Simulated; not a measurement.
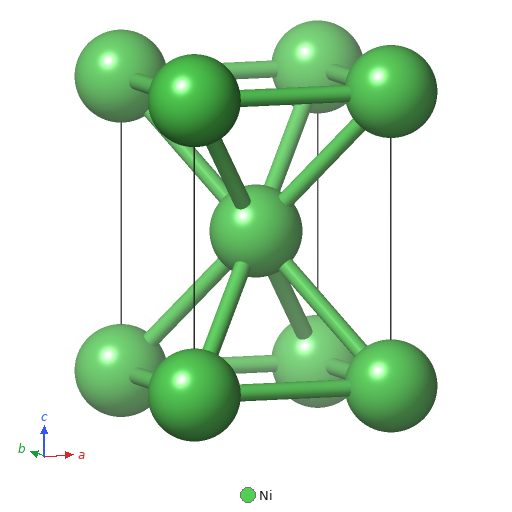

System: Ni, space group Fm-3m (No. 225). The picture shows the cell.

Structure:
```
CELL_PARAMETERS angstrom
1.73157 1.73157 0.00000
-1.73157 1.73157 0.00000
0.00000 0.00000 3.46315
ATOMIC_POSITIONS crystal
Ni 0.00000 0.00000 0.00000
Ni 0.50000 0.50000 0.50000
```

Method: energy, stress and cell of a relaxed crystal along a series of strains, atoms and what the cell freedom names relaxed within the symmetry; stress is positive in compression; plane waves with PAW datasets, Γ-centred k mesh; energies extrapolated to zero smearing. Level: PBEsol, collinear spin. The state reached is ferromagnetic.

wave cutoff 420 eV; k mesh 22×22×16; occupations Gaussian; smearing width 0.1 eV; strain kind uniaxial along c; cell freedom lengths a and b free, angles held.

Describe the result: the energy change and stress zz against strain. The strain takes the values −3, −2, −1, 0, 1, 2, 3 %.

The energy rises on both sides of the starting structure, which is therefore the lowest of these points. The energy change is 5.04 meV/atom at strain −3 % and 5.91 meV/atom at 3 %; the lowest computed point is at strain 0 % (0.00 meV/atom), and no other minimum shows. The stress zz falls from 5.07 GPa at strain −3 % to −5.95 GPa at 3 %, and changes sign near 0 %. The solid is metallic at every point.

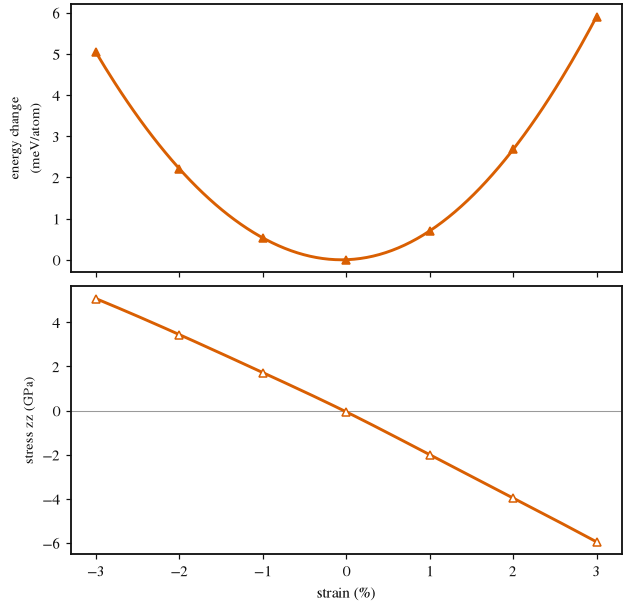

Wall time of the runs with 2 atoms in the input: PBEsol single point, 57 s; PBEsol cell relaxation (6 runs), 3.1 to 4.2 min each. They ran on one thread of Intel Xeon Platinum 8259CL (Skylake/Cascade Lake). Launch command: `dft run input.yaml --threads 1 --pin off --max-ram 2560MiB --backend cpu --events-out ev --progress --plain --runs-dir out`. Each time covers all that its run computed. The hosts were shared with other jobs. The program was a development build.
